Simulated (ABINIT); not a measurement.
Dielectric calculation, with input and output: MgTe (part 2 of 2)

MgTe (2 atoms in the cell); Kohn-Sham DFT of a periodic cell, PBE, PseudoDojo NC SR PBE v0.4.1 standard, no spin polarisation (ABINIT 10.8.3); cutoff 1088.46 eV, 4×4×4 k-mesh, fixed occupations. The structure derives from a Materials Project entry.

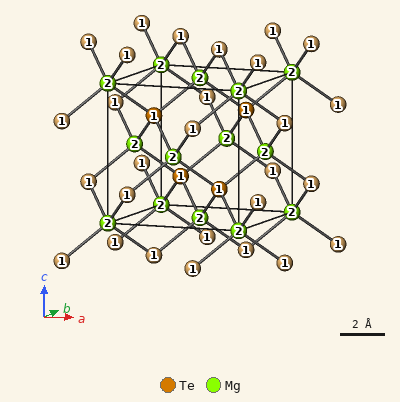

**Figure 1.** The input geometry (ball-and-stick view of the cell 4 times as large as that of the calculation, set on its symmetry axes, seen slightly off an axis; neighbours outside the cell are drawn fainter; atoms are numbered from 1 in the order of the input). An atom can appear more than once, as a periodic image.

The program's output, continued:
```
 Real(R)+Recip(G) space primitive vectors, cartesian coordinates (Bohr,Bohr^-1):
 R(1)=  0.0000000  6.1075926  6.1075926  G(1)= -0.0818653  0.0818653  0.0818653
 R(2)=  6.1075926  0.0000000  6.1075926  G(2)=  0.0818653 -0.0818653  0.0818653
 R(3)=  6.1075926  6.1075926  0.0000000  G(3)=  0.0818653  0.0818653 -0.0818653
 Unit cell volume ucvol=  4.5565924E+02 bohr^3
 Angles (23,13,12)=  6.00000000E+01  6.00000000E+01  6.00000000E+01 degrees
 setup1 : take into account q-point for computing boxcut.

 getcut: wavevector=  0.0000  0.0000  0.0000  ngfft=  50  50  50
         ecut(hartree)=     40.000   => boxcut(ratio)=   2.03406
--------------------------------------------------------------------------------

 ==>  initialize data related to q vector <==

 The list of irreducible perturbations for this q vector is:
    1)    idir= 1    ipert=   3
    2)    idir= 2    ipert=   3
    3)    idir= 3    ipert=   3

================================================================================

--------------------------------------------------------------------------------
 Perturbation wavevector (in red.coord.)   0.000000  0.000000  0.000000
 Perturbation : derivative vs k along direction   1
 The set of symmetries contains only one element for this perturbation.
 symkpt : not enough symmetry to change the number of k points.

--------------------------------------------------------------------------------

--------------------------------------------------------------------------------

 Initialisation of the first-order wave-functions :
  ireadwf=   0

--- !BeginCycle
iteration_state: {dtset: 2, }
solver: {iscf: -3, nstep: 80, nline: 4, wfoptalg: 0, }
tolerances: {tolwfr: 1.00E-18, }
...

     iter   2DEtotal(Ha)        deltaE(Ha) residm    vres2
-ETOT  1  -39.383831959911     -3.938E+01 9.370E-02 0.000E+00
 ETOT  2  -39.414142639744     -3.031E-02 1.986E-04 0.000E+00
 ETOT  3  -39.414160830725     -1.819E-05 1.546E-06 0.000E+00
 ETOT  4  -39.414160870278     -3.955E-08 5.580E-09 0.000E+00
 ETOT  5  -39.414160870431     -1.538E-10 4.731E-11 0.000E+00
 ETOT  6  -39.414160870432     -7.532E-13 2.487E-13 0.000E+00
 ETOT  7  -39.414160870432     -2.132E-14 2.174E-15 0.000E+00
 ETOT  8  -39.414160870432      0.000E+00 1.303E-17 0.000E+00
 ETOT  9  -39.414160870432      2.132E-14 9.934E-19 0.000E+00

 At SCF step    9   max residual=  9.93E-19 < tolwfr=  1.00E-18 =>converged.
================================================================================

 ----iterations are completed or convergence reached----

 Mean square residual over all n,k,spin=   55.310E-20; max=  99.341E-20
 dfpt_looppert : ek2=    4.1274728094E+01
          f-sum rule ratio=    1.0001965225E+00
 Expectation of eigenvalue derivatives (hartree) for nkpt= 128  k points:
  (in case of degenerate eigenvalues, averaged derivative)
 kpt#   1, nband= 13, wtk=  0.00781, kpt= -0.1250 -0.2500  0.0000 (reduced coord)
  -0.00000   -0.00000    0.00000    0.00001    0.00005   -0.00004   -0.00003    0.00002
  -0.00002   -0.01422   -0.03380    0.07428    0.10862
 prteigrs : prtvol=0 or 1, do not print more k-points.

 2DEtotal=   -0.3941416087E+02 Ha. Also 2DEtotal=   -0.107251395501E+04 eV
    (  non-var. 2DEtotal :   -3.9414160869E+01 Ha)

--------------------------------------------------------------------------------
 Perturbation wavevector (in red.coord.)   0.000000  0.000000  0.000000
 Perturbation : derivative vs k along direction   2
 The set of symmetries contains only one element for this perturbation.
 symkpt : not enough symmetry to change the number of k points.

--------------------------------------------------------------------------------

--------------------------------------------------------------------------------

 Initialisation of the first-order wave-functions :
  ireadwf=   0

--- !BeginCycle
iteration_state: {dtset: 2, }
solver: {iscf: -3, nstep: 80, nline: 4, wfoptalg: 0, }
tolerances: {tolwfr: 1.00E-18, }
...

     iter   2DEtotal(Ha)        deltaE(Ha) residm    vres2
-ETOT  1  -39.383831959754     -3.938E+01 9.370E-02 0.000E+00
 ETOT  2  -39.414142639588     -3.031E-02 1.986E-04 0.000E+00
 ETOT  3  -39.414160830569     -1.819E-05 1.546E-06 0.000E+00
 ETOT  4  -39.414160870121     -3.955E-08 5.580E-09 0.000E+00
 ETOT  5  -39.414160870275     -1.539E-10 4.731E-11 0.000E+00
 ETOT  6  -39.414160870276     -7.674E-13 2.487E-13 0.000E+00
 ETOT  7  -39.414160870276      0.000E+00 2.174E-15 0.000E+00
 ETOT  8  -39.414160870276     -7.105E-15 1.303E-17 0.000E+00
 ETOT  9  -39.414160870276     -7.105E-15 9.934E-19 0.000E+00

 At SCF step    9   max residual=  9.93E-19 < tolwfr=  1.00E-18 =>converged.
================================================================================

 ----iterations are completed or convergence reached----

 Mean square residual over all n,k,spin=   55.253E-20; max=  99.341E-20
 dfpt_looppert : ek2=    4.1274728094E+01
          f-sum rule ratio=    1.0001965225E+00
 Expectation of eigenvalue derivatives (hartree) for nkpt= 128  k points:
  (in case of degenerate eigenvalues, averaged derivative)
 kpt#   1, nband= 13, wtk=  0.00781, kpt= -0.1250 -0.2500  0.0000 (reduced coord)
  -0.00000    0.00002    0.00000    0.00000    0.00001   -0.00002   -0.00004   -0.00001
  -0.00002   -0.05910    0.29717    0.05243    0.06184
 prteigrs : prtvol=0 or 1, do not print more k-points.

 2DEtotal=   -0.3941416087E+02 Ha. Also 2DEtotal=   -0.107251395500E+04 eV
    (  non-var. 2DEtotal :   -3.9414160869E+01 Ha)

--------------------------------------------------------------------------------
 Perturbation wavevector (in red.coord.)   0.000000  0.000000  0.000000
 Perturbation : derivative vs k along direction   3
 The set of symmetries contains only one element for this perturbation.
 symkpt : not enough symmetry to change the number of k points.

--------------------------------------------------------------------------------

--------------------------------------------------------------------------------

 Initialisation of the first-order wave-functions :
  ireadwf=   0

--- !BeginCycle
iteration_state: {dtset: 2, }
solver: {iscf: -3, nstep: 80, nline: 4, wfoptalg: 0, }
tolerances: {tolwfr: 1.00E-18, }
...

     iter   2DEtotal(Ha)        deltaE(Ha) residm    vres2
-ETOT  1  -39.383831959598     -3.938E+01 9.370E-02 0.000E+00
 ETOT  2  -39.414142639431     -3.031E-02 1.986E-04 0.000E+00
 ETOT  3  -39.414160830412     -1.819E-05 1.546E-06 0.000E+00
 ETOT  4  -39.414160869965     -3.955E-08 5.580E-09 0.000E+00
 ETOT  5  -39.414160870118     -1.538E-10 4.731E-11 0.000E+00
 ETOT  6  -39.414160870119     -8.384E-13 2.487E-13 0.000E+00
 ETOT  7  -39.414160870119     -4.974E-14 2.174E-15 0.000E+00
 ETOT  8  -39.414160870119      2.132E-14 1.303E-17 0.000E+00
 ETOT  9  -39.414160870119      0.000E+00 9.934E-19 0.000E+00

 At SCF step    9   max residual=  9.93E-19 < tolwfr=  1.00E-18 =>converged.
================================================================================

 ----iterations are completed or convergence reached----

 Mean square residual over all n,k,spin=   55.260E-20; max=  99.341E-20
 dfpt_looppert : ek2=    4.1274728094E+01
          f-sum rule ratio=    1.0001965225E+00
 Expectation of eigenvalue derivatives (hartree) for nkpt= 128  k points:
  (in case of degenerate eigenvalues, averaged derivative)
 kpt#   1, nband= 13, wtk=  0.00781, kpt= -0.1250 -0.2500  0.0000 (reduced coord)
   0.00000   -0.00001   -0.00000   -0.00000   -0.00003    0.00003    0.00003   -0.00001
   0.00002    0.03666   -0.13169   -0.06336   -0.08523
 prteigrs : prtvol=0 or 1, do not print more k-points.

 2DEtotal=   -0.3941416087E+02 Ha. Also 2DEtotal=   -0.107251395500E+04 eV
    (  non-var. 2DEtotal :   -3.9414160869E+01 Ha)
================================================================================

 ---- first-order wavefunction calculations are completed ----

 Total localisation tensor (bohr^2) in cartesian coordinates
  WARNING : still subject to testing - especially symmetries.
      direction              matrix element
   alpha     beta       real part   imaginary part
     1        1       1.3083609128   -0.0000000000
     1        2       0.6541804564    0.0000000000
     1        3       0.6541804564   -0.0000000000
     2        1       0.6541804564    0.0000000000
     2        2       1.3083609128    0.0000000000
     2        3       0.6541804564    0.0000000000
     3        1       0.6541804564   -0.0000000000
     3        2       0.6541804564    0.0000000000
     3        3       1.3083609128    0.0000000000

 respfn : d/dk was computed, but no 2DTE, so no DDB output.

================================================================================
== DATASET  3 ==================================================================

--- !DatasetInfo
iteration_state: {dtset: 3, }
dimensions: {natom: 2, nkpt: 128, mband: 13, nsppol: 1, nspinor: 1, nspden: 1, mpw: 5534, }
cutoff_energies: {ecut:  40.0, pawecutdg:  -1.0, }
electrons: {nelect:   2.60000000E+01, charge:   0.00000000E+00, occopt:   1.00000000E+00, tsmear:   1.00000000E-02, }
meta: {optdriver: 1, rfelfd: 3, }
...

 mkfilename : getwfk/=0, take file _WFK from output of DATASET   1.

 mkfilename : getddk/=0, take file _1WF from output of DATASET   2.

 Exchange-correlation functional for the present dataset will be:
  GGA: Perdew-Burke-Ernzerhof functional - ixc=11
  J.P.Perdew, K.Burke, M.Ernzerhof, PRL 77, 3865 (1996)

 Real(R)+Recip(G) space primitive vectors, cartesian coordinates (Bohr,Bohr^-1):
 R(1)=  0.0000000  6.1075926  6.1075926  G(1)= -0.0818653  0.0818653  0.0818653
 R(2)=  6.1075926  0.0000000  6.1075926  G(2)=  0.0818653 -0.0818653  0.0818653
 R(3)=  6.1075926  6.1075926  0.0000000  G(3)=  0.0818653  0.0818653 -0.0818653
 Unit cell volume ucvol=  4.5565924E+02 bohr^3
 Angles (23,13,12)=  6.00000000E+01  6.00000000E+01  6.00000000E+01 degrees
 setup1 : take into account q-point for computing boxcut.

 getcut: wavevector=  0.0000  0.0000  0.0000  ngfft=  50  50  50
         ecut(hartree)=     40.000   => boxcut(ratio)=   2.03406
--------------------------------------------------------------------------------

 ==>  initialize data related to q vector <==

 The list of irreducible perturbations for this q vector is:
    1)    idir= 1    ipert=   4

================================================================================

 The perturbation idir=   2  ipert=   4 is
 symmetric of a previously calculated perturbation.
 So, its SCF calculation is not needed.

 The perturbation idir=   3  ipert=   4 is
 symmetric of a previously calculated perturbation.
 So, its SCF calculation is not needed.

--------------------------------------------------------------------------------
 Perturbation wavevector (in red.coord.)   0.000000  0.000000  0.000000
 Perturbation : homogeneous electric field along direction   1
 The set of symmetries contains only one element for this perturbation.
 symkpt : not enough symmetry to change the number of k points.

--------------------------------------------------------------------------------

--------------------------------------------------------------------------------

 Initialisation of the first-order wave-functions :
  ireadwf=   0

--- !BeginCycle
iteration_state: {dtset: 3, }
solver: {iscf: 7, nstep: 80, nline: 4, wfoptalg: 0, }
tolerances: {tolvrs: 1.00E-10, }
...

     iter   2DEtotal(Ha)        deltaE(Ha) residm    vres2
-ETOT  1  -116.22763360088     -1.162E+02 4.006E+00 8.822E+04
 ETOT  2  -129.04340297191     -1.282E+01 7.446E-02 4.685E+03
 ETOT  3  -130.13676189230     -1.093E+00 2.830E-03 3.800E+02
 ETOT  4  -130.26002857346     -1.233E-01 1.684E-04 1.495E+01
 ETOT  5  -130.26291562113     -2.887E-03 3.341E-06 2.578E-01
 ETOT  6  -130.26294083623     -2.522E-05 6.137E-08 6.090E-03
 ETOT  7  -130.26294147539     -6.392E-07 1.591E-09 1.816E-04
 ETOT  8  -130.26294149236     -1.696E-08 5.698E-11 9.104E-06
 ETOT  9  -130.26294149353     -1.170E-09 3.741E-12 1.812E-07
 ETOT 10  -130.26294149355     -2.282E-11 4.762E-14 2.551E-08
 ETOT 11  -130.26294149356     -8.242E-12 8.711E-15 1.178E-09
 ETOT 12  -130.26294149356     -6.537E-13 2.560E-16 3.518E-11

 At SCF step   12       vres2   =  3.52E-11 < tolvrs=  1.00E-10 =>converged.
-open ddk wf file :runo_DS2_1WF7
-open ddk wf file :runo_DS2_1WF8
-open ddk wf file :runo_DS2_1WF9
================================================================================

 ----iterations are completed or convergence reached----

 Mean square residual over all n,k,spin=   52.999E-18; max=  25.603E-17

 2DEtotal=   -0.1302629415E+03 Ha. Also 2DEtotal=   -0.354463521452E+04 eV
    (  non-var. 2DEtotal :   -1.3026294155E+02 Ha)
================================================================================

 ---- first-order wavefunction calculations are completed ----

 ==> Compute Derivative Database <==
 The violation of the charge neutrality conditions
 by the effective charges is as follows :
    atom        electric field
 displacement     direction
       1               1       -0.004329        0.000000
       1               2        0.000000        0.000000
       1               3        0.000000        0.000000
       2               1        0.000000        0.000000
       2               2       -0.004329        0.000000
       2               3       -0.000000        0.000000
       3               1       -0.000000        0.000000
       3               2       -0.000000        0.000000
       3               3       -0.004329        0.000000

 Effective charge tensors after
 imposition of the charge neutrality (if requested by user),
 and eventual restriction to some part :
   atom    displacement
         1         1   -1.922303E+00   -3.160166E-16    2.033828E-15
         1         2   -2.092373E-15   -1.922303E+00   -1.987643E-15
         1         3    2.092373E-15    3.160166E-16   -1.922303E+00
         2         1    1.922303E+00    3.160166E-16   -2.033828E-15
         2         2    2.092373E-15    1.922303E+00    1.987643E-15
         2         3   -2.092373E-15   -3.160166E-16    1.922303E+00
 Now, the imaginary part of the dynamical matrix is zeroed

  Dielectric tensor, in cartesian coordinates,
     j1       j2             matrix element
  dir pert dir pert     real part    imaginary part

   1    4   1    4         5.5259493338        -0.0000000000

   2    4   2    4         5.5259493338        -0.0000000000

   3    4   3    4         5.5259493338        -0.0000000000

  Effective charges, in cartesian coordinates,
  (from electric field response)
   if specified in the inputs, charge neutrality has been imposed
     j1       j2             matrix element
  dir pert dir pert     real part    imaginary part

   1    1   1    4        -1.9223032999         0.0000000000
   1    2   1    4         1.9223032999         0.0000000000

   2    1   2    4        -1.9223032999         0.0000000000
   2    2   2    4         1.9223032999         0.0000000000

   3    1   3    4        -1.9223032999         0.0000000000
   3    2   3    4         1.9223032999         0.0000000000

== END DATASET(S) ==============================================================
================================================================================

 -outvars: echo values of variables after computation  --------
            acell      1.8897261259E+00  1.8897261259E+00  1.8897261259E+00 Bohr
           etotal1    -1.6431950942E+02
           etotal2    -3.9414160870E+01
           etotal3    -1.3026294149E+02
            fcart1     7.0538960727E-28  7.0538960727E-28 -2.1161688218E-27
                      -7.0538960727E-28 -7.0538960727E-28  2.1161688218E-27
            fcart3     0.0000000000E+00  0.0000000000E+00  0.0000000000E+00
                       0.0000000000E+00  0.0000000000E+00  0.0000000000E+00
            rprim      0.0000000000E+00  3.2319988239E+00  3.2319988239E+00
                       3.2319988239E+00  0.0000000000E+00  3.2319988239E+00
                       3.2319988239E+00  3.2319988239E+00  0.0000000000E+00
           strten1    -2.3542295071E-05 -2.3542295071E-05 -2.3542295071E-05
                       0.0000000000E+00  0.0000000000E+00  0.0000000000E+00
           strten3     0.0000000000E+00  0.0000000000E+00  0.0000000000E+00
                       0.0000000000E+00  0.0000000000E+00  0.0000000000E+00
           xangst      1.6159994119E+00  1.6159994119E+00  1.6159994119E+00
                       0.0000000000E+00  0.0000000000E+00  0.0000000000E+00
             xred      2.5000000000E-01  2.5000000000E-01  2.5000000000E-01
                       0.0000000000E+00  0.0000000000E+00  0.0000000000E+00
 Calculation completed.
```

This output came from the following input.

The input:
```
# Datasets
ndtset 3

# Pseudopotentials
pp_dirpath "./"
pseudos "Te.upf, Mg.upf"

# Structure
acell 3*1.0 Angstrom
rprim
     0.0000000000     3.2319988239     3.2319988239
     3.2319988239     0.0000000000     3.2319988239
     3.2319988239     3.2319988239     0.0000000000
ntypat 2
znucl 52 12
natom 2
typat 1 2
xred
            1/4            1/4            1/4
            0.0            0.0            0.0

# Plane-wave basis
ecut 40.0

# k points
ngkpt 4 4 4
nshiftk 4
shiftk
     0.5000000000     0.5000000000     0.5000000000
     0.5000000000     0.0000000000     0.0000000000
     0.0000000000     0.5000000000     0.0000000000
     0.0000000000     0.0000000000     0.5000000000

# Exchange and correlation
ixc 11

# Bands and occupations
nband 13
occopt 1

# SCF cycle
nstep 80
diemac 6.0

# Output
prteig 0
prtebands 0
prtwf 0
prtden 0
prtpot 0

# Dataset 1: ground state
kptopt1 1
tolvrs1 1.0e-15
prtwf1 1

# Dataset 2: derivatives of the wave functions by k
iscf2 -3
rfelfd2 2
rfdir2 1 1 1
getwfk2 1
kptopt2 2
nqpt2 1
qpt2 0.0 0.0 0.0
tolwfr2 1.0e-18
prtwf2 1

# Dataset 3: response at q = 0 to electric field
rfelfd3 3
rfdir3 1 1 1
getwfk3 1
getddk3 2
kptopt3 2
nqpt3 1
qpt3 0.0 0.0 0.0
tolvrs3 1.0e-10
```

File mrgddb.in:
```
merged_DDB
MgTe
2
runo_DS1_DDB
runo_DS3_DDB
```

File anaddb.abi:
```
ddb_filepath "merged_DDB"
output_file "anaddb.abo"
outdata_prefix "ana"
asr 1
chneut 1
dipdip 1
dieflag 2
enunit 0
```

Launch command:
```bash
mpirun --bind-to none -np 4 abinit run.abi > log 2>&1
mrgddb < mrgddb.in > mrgddb.log 2>&1
anaddb anaddb.abi > anaddb.log 2>&1
```

Key numbers:

```csv
quantity,value
outcome,converged
space group (tolerance 0.01 Å),F-43m (216)
electrons treated,26
free energy,−4471.3616 eV
Fermi energy,1.609 eV
pressure,0.69 GPa
largest force (length of the vector),under 0.001 eV/Å
"ε∞ (xx, yy, zz)","5.53, 5.53, 5.53"
Born charges (mean of the diagonal),Te1 (−1.92 e); Mg2 (1.92 e)
hardware,"4 threads of Arm Neoverse V2, 24 GiB of memory available, shared host"
wall time,3.6 min (CPU time 14 min)
peak memory,0.84 GiB
```
